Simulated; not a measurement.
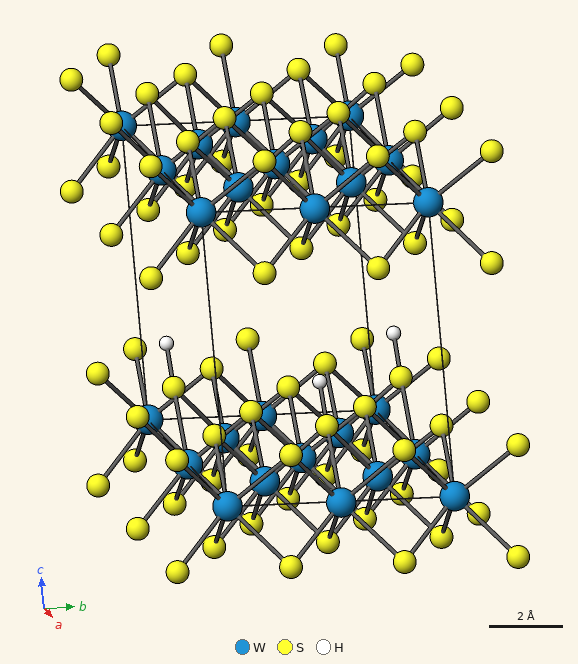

The image is a ball-and-stick drawing of a crystal, viewed slightly off an axis. Lines trace the edges of the conventional unit cell. A few atoms beyond the faces are included.

Unit-cell dimensions: a = 11.043 Å, b = 6.375 Å, c = 8.332 Å, α = 90.00°, β = 116.22°, γ = 90.00°.

The bonds drawn are H–S up to 1.66 Å, S–W up to 3.04 Å (cut-off distances).

The composition is HW$_{4}$S$_{8}$.

Question: State the lattice type.

Answer: Base-centred monoclinic.

Question: What are the neighbours of H?

Answer: Each H has one S at about 1.4 Å.

Question: What is the coordination of W?

Answer: Six S in a distorted trigonal prismatic arrangement at about 2.4 to 2.6 Å. Some metal-metal contacts may not be counted.

Question: How far does the bonding extend?

Answer: The contacts within bonding distance build HW4S8 layers parallel to (001).

It goes back to a structure listed in the Materials Project, repeated into a supercell with a point defect put in. Later steps of the study changed the cell or its atoms. The program was used for an electronic-structure calculation on it.

A run of the PBE path search behind this (13 atoms in its input) took 8.9 min on 4 threads of Intel Xeon Platinum 8488C (Sapphire Rapids), with a peak memory of 2.2 GiB. Command: `dft run input.yaml --threads 4 --pin off --max-ram 8192MiB --backend cpu --events-out ev --progress --plain --runs-dir out`. The host was shared with other jobs. The program was a development build.
